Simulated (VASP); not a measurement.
**A series of single points on Ti2O**

System: Ti2O (3 atoms in the cell).
Method: Kohn-Sham DFT of a periodic cell, PBEsol, VASP PAW PBE potentials, recommended, no spin polarisation (VASP 6.6.1).

The 7 runs differ only in the geometry, by an even scaling of the cell at fixed fractional positions. The structure derives from an entry of the Crystallography Open Database.

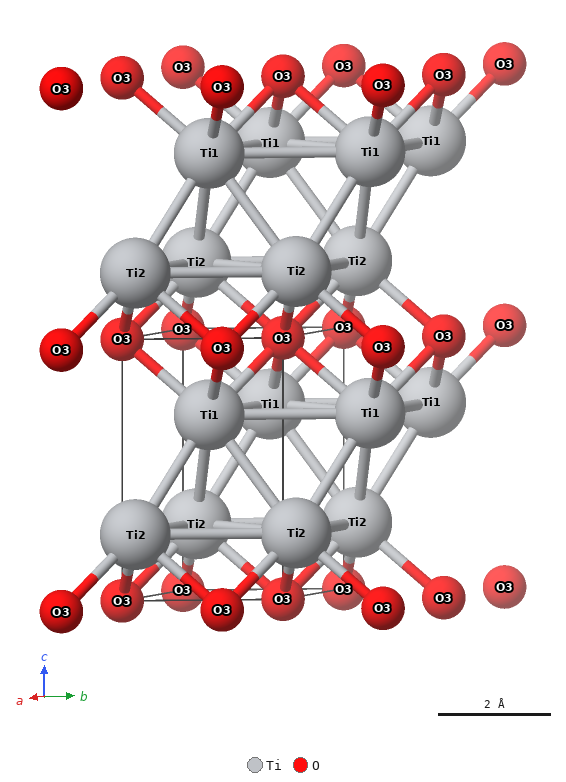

Figure 1. The structure of run 4 (ball-and-stick view of the cell of the calculation, repeated 2 × 2 × 2, seen at an oblique angle; atoms are numbered from 1 in the order of the input). An atom can appear more than once, as a periodic image.

**INCAR of run 4**
```
SYSTEM = Ti2O
ALGO = Normal
EDIFF = 1E-7
ENCUT = 520
GGA = PS
ISIF = 2
ISMEAR = -1
LASPH = .TRUE.
LCHARG = .FALSE.
LREAL = .FALSE.
LWAVE = .FALSE.
NBANDS = 22
NELM = 80
PREC = Accurate
SIGMA = 0.05
```

**KPOINTS of run 4**
```
k-points
0
G
  10 10 6
  0 0 0
```

**POSCAR of run 4**
```
Ti2O
1.0
    2.9194000000      0.0000000000      0.0000000000
   -1.4597000000      2.5282745638      0.0000000000
    0.0000000000      0.0000000000      4.7130000000
Ti O
2 1
Direct
    0.3333333333      0.6666666667      0.7212600000
    0.6666666667      0.3333333333      0.2787400000
    0.0000000000      0.0000000000      0.0000000000
```

Command:
```bash
cat potpaw_PBE.64/Ti_sv/POTCAR potpaw_PBE.64/O/POTCAR > POTCAR
mpirun -np 1 vasp_std > vasp.out
```

Run 2 differs from it as follows:
```diff
-    2.9194000000      0.0000000000      0.0000000000
-   -1.4597000000      2.5282745638      0.0000000000
-    0.0000000000      0.0000000000      4.7130000000
+    2.8799438119      0.0000000000      0.0000000000
+   -1.4399719060      2.4941045026      0.0000000000
+    0.0000000000      0.0000000000      4.6493030025
```

**Results, with one run withheld**

```csv
run,volume per atom (Å³),"free energy per atom, from the lowest run given (meV)",pressure (GPa)
1,10.900,56.43,19.92
2,11.132,?,?
3,11.364,14.22,9.23
4,11.596,3.95,4.66
5,11.828,0.00,0.53
6,12.059,1.73,−3.21
7,12.291,8.60,−6.57
```

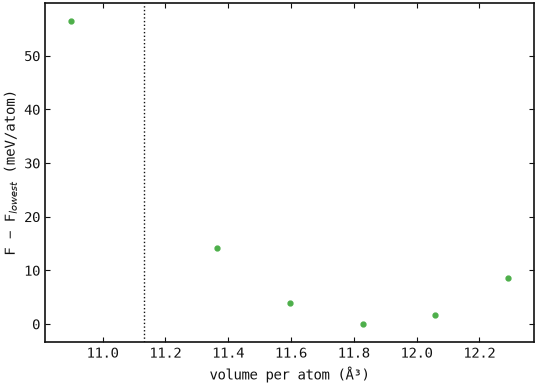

Figure 2. Free energy per atom of the runs given; the dotted line marks run 2.

What should run 2 give?

A cubic polynomial in V^(−2/3) (the Birch–Murnaghan form), fitted to the 6 runs given, misses them by at most 0.01 meV per atom. With x = V^(−2/3) − 0.19450 Å⁻², it reads F = 2.3096 + 2070.4 x + 4.4713e+05 x² + 1.8268e+05 x³ (meV per atom). At run 2 it gives 31.46 meV per atom, and the run itself gives 31.46. The slope of the fit gives a pressure −dF/dV of 14.49 GPa there, and the run prints 14.34 GPa. The two needn't agree exactly: the fit is approximate, and the printed stress carries an error of its own. The fit has its minimum at 11.870 Å³ per atom, where V d²F/dV² gives 198 GPa. Cell shape and fractional positions are held, so this is the stiffness under even scaling; the relaxed bulk modulus wasn't computed.

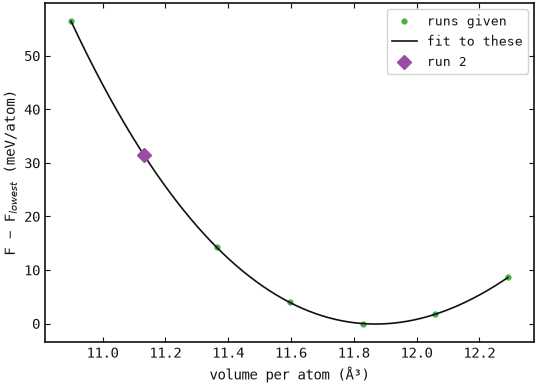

Figure 3. The fit and the withheld run.

**OSZICAR and lines of OUTCAR (run 2)**
```
N       E                     dE             d eps       ncg     rms          rms(c)
DAV:   1     0.345821810158E+03    0.34582E+03   -0.15186E+04  3168   0.174E+03
DAV:   2     0.102120245776E+02   -0.33561E+03   -0.32071E+03  3372   0.487E+02
DAV:   3    -0.285151484329E+02   -0.38727E+02   -0.37755E+02  5014   0.147E+02
DAV:   4    -0.313148229422E+02   -0.27997E+01   -0.27825E+01  4136   0.352E+01
DAV:   5    -0.314189341431E+02   -0.10411E+00   -0.10410E+00  4274   0.602E+00    0.190E+01
DAV:   6    -0.276212578925E+02    0.37977E+01   -0.18329E+01  4212   0.441E+01    0.606E+00
DAV:   7    -0.274388411538E+02    0.18242E+00   -0.17411E+00  4394   0.104E+01    0.364E+00
DAV:   8    -0.274314257472E+02    0.74154E-02   -0.22183E-01  4180   0.416E+00    0.109E+00
DAV:   9    -0.274354199905E+02   -0.39942E-02   -0.43919E-02  4808   0.199E+00    0.520E-01
DAV:  10    -0.274368941342E+02   -0.14741E-02   -0.86358E-03  4004   0.831E-01    0.696E-02
DAV:  11    -0.274368633988E+02    0.30735E-04   -0.69579E-04  4678   0.342E-01    0.498E-02
DAV:  12    -0.274368617148E+02    0.16840E-05   -0.12589E-04  3774   0.110E-01    0.152E-02
DAV:  13    -0.274368562230E+02    0.54918E-05   -0.55908E-06  4798   0.329E-02    0.427E-03
DAV:  14    -0.274368561478E+02    0.75229E-07   -0.85807E-07  3786   0.100E-02
   1 F= -.27436856E+02 E0= -.27433313E+02  d E =-.708658E-02
[... from OUTCAR:]
  free energy    TOTEN  =       -27.43685615 eV
  energy without entropy =      -27.42976956  energy(sigma->0) =      -27.43331286
 E-fermi :  10.7866     XC(G=0): -12.9379     alpha+bet :-19.0658
  free  energy   TOTEN  =       -27.4368561478 eV
  energy  without entropy=      -27.4297695642  energy(sigma->0) =      -27.43331286
```

Wall times with 3 atoms in the input: PBEsol equation of state (5 runs), 20 to 22 s each; PBEsol single point, 22 s. They ran on one MPI rank of Intel Xeon 6975P-C (Granite Rapids). This isn't a like-for-like benchmark. The hosts were shared with other jobs, which can slow a run.
